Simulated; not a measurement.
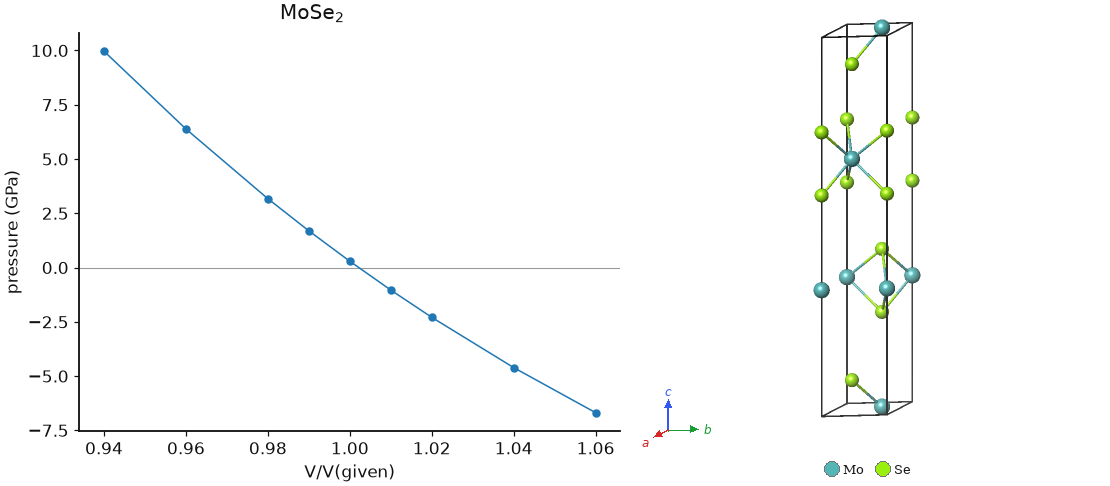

**Figure.** Pressure against V/V(given) for MoSe₂, space group R3m (No. 160). The conventional cell is drawn beside the plot.

V(given) is 20.22 Å³/atom.

The pressure falls from 10.0 GPa at V/V(given) 0.94 to −6.7 GPa at 1.06, and changes sign near 1.00. The volume at zero pressure from a fit of the pressures is 20.3 Å³/atom. The bulk modulus from that fit is 135 GPa.

Computed with an electronic-structure code: periodic Kohn-Sham DFT of a crystal at fixed atoms, scaled to the stated factor times the given cell; pressure positive in compression. Level: LDA.

- method: frozen-core PAW
- relativity: scalar
- k mesh: 13×13×13
- occupations: Fermi–Dirac
- smearing width: 0.08 eV
- wave cutoff: 420 eV
- PAW set: soft_2

Cell as given: a = 6.738 Å, b = 6.738 Å, c = 6.738 Å, α = 28.28°, β = 28.28°, γ = 28.28°; 3 atoms.

Note: PAW files made with PBE; field gradient without spin-orbit coupling on heavy atoms; shape and atomic fractions are frozen while scaling, which makes layered, chain and framework solids too stiff.

Timing: 9 timed runs behind this (inputs of 3 atoms) took 20 to 66 s of wall time each (median 26 s), on one thread of Intel Xeon Platinum 8488C (Sapphire Rapids). The hosts were shared with other jobs. The program was a development build.
